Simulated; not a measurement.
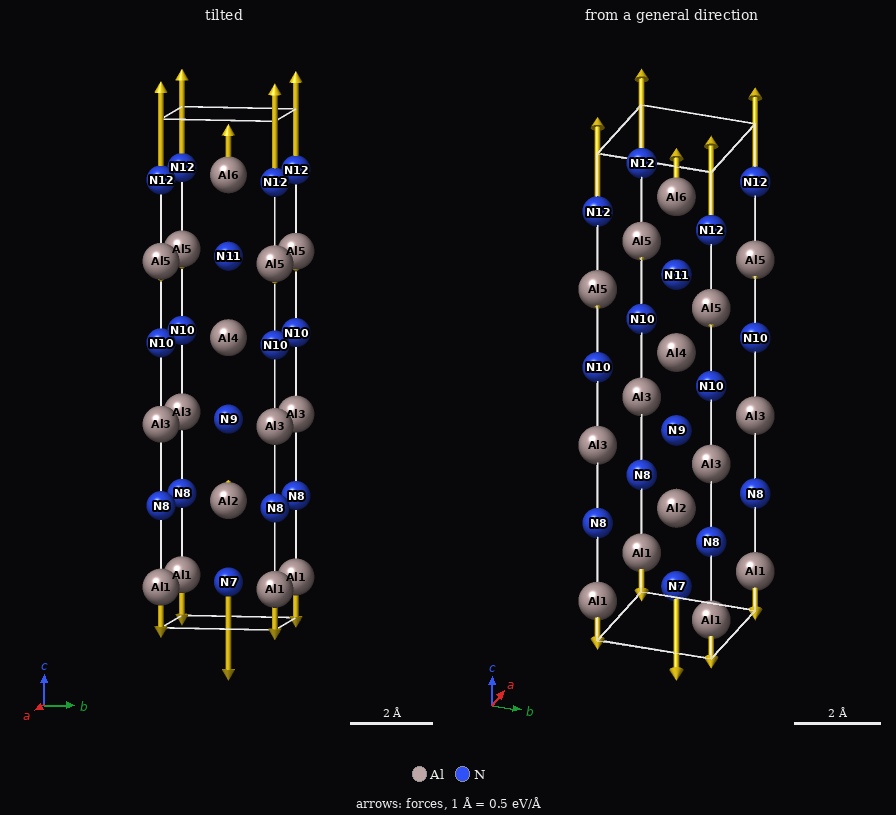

Drawn in the spheres-only manner and seen slightly off an axis and from a general direction. Thin lines show the simulation cell, with boundary atoms drawn in all their periodic places. The arrows are the computed forces on the atoms.

System: AlN. Theory: DFT PBEsol, scalar-relativistic, plane waves, PAW. Numerical settings: a 420 eV plane-wave basis, 8×8×2 k-points, Gaussian smearing of 0.05 eV, no spin polarisation.

Question: Is the structure at rest?

Answer: No. The atoms still feel forces of up to about 1.1 eV/Å, far above a usual threshold of 0.01 to 0.03 eV/Å.

Question: Where does the largest force act?

Answer: N7 and N12, about 1.1 eV/Å.

Origin of the cell: a structure listed in the Materials Project. The crystal was then opened or pressed together across a cut. The program was used for an electronic-structure calculation on it.

The PBEsol single point behind this (12 atoms in its input) took 3.7 s (wall time) on 2 threads of Arm Neoverse V2, with a peak memory of 0.38 GiB. The host was shared, so the time is rough. The program was a development build.
